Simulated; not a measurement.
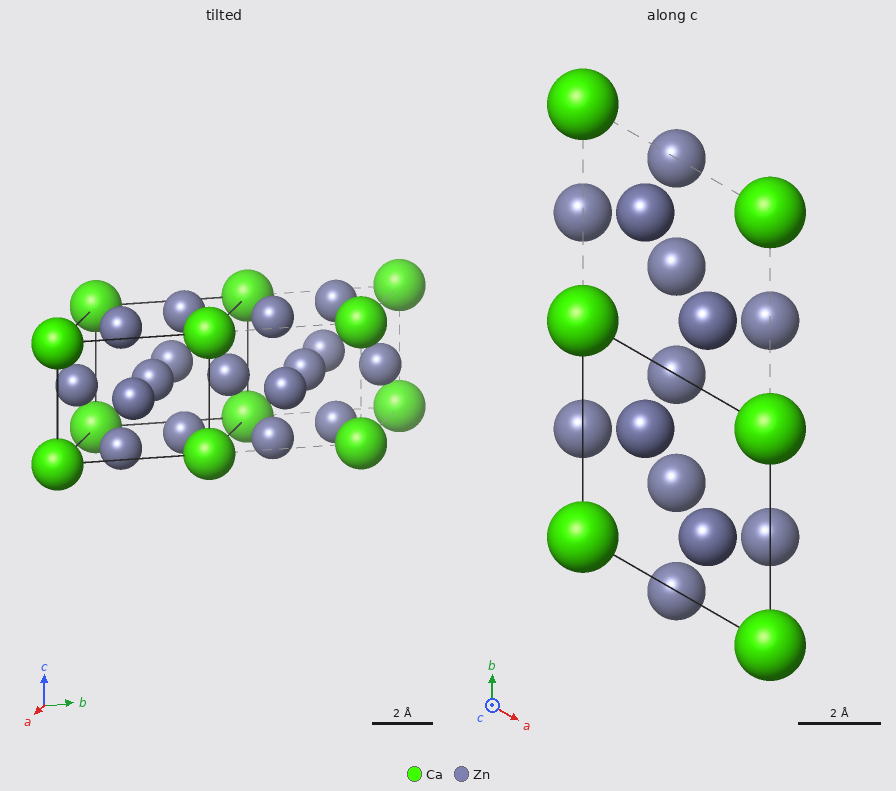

The crystal in a spheres-only representation, seen slightly off an axis and along the c axis. One conventional unit cell is drawn solid; the view covers 1×2×1 cells. Cell: a = 5.307 Å, b = 5.307 Å, c = 4.194 Å, α = 90.00°, β = 90.00°, γ = 120.00°.

The compound is CaZn₅. It is primitive hexagonal, space group P6/mmm (No. 191). Among the common structure types it is CaCu₅ type. Cell content 1 Ca, 5 Zn; Z = 1. About every Ca there are 18 Zn at about 3.1 to 3.4 Å. Zn takes two kinds of site: 3g with eight Zn and four Ca (about 2.6 to 2.7 Å to Zn, 3.4 Å to Ca); 2c with six Zn and three Ca (about 2.6 Å to Zn, 3.1 Å to Ca).

Provenance: a structure listed in the Materials Project. Earlier steps of the study may have refined or changed the cell and positions. The program was used for an electronic-structure calculation on it.

The PBE single point behind this (6 atoms in its input) needed 6.4 s on one thread of Arm Neoverse V1, with a peak memory of 0.37 GiB. The host was shared, and the program was a development build.
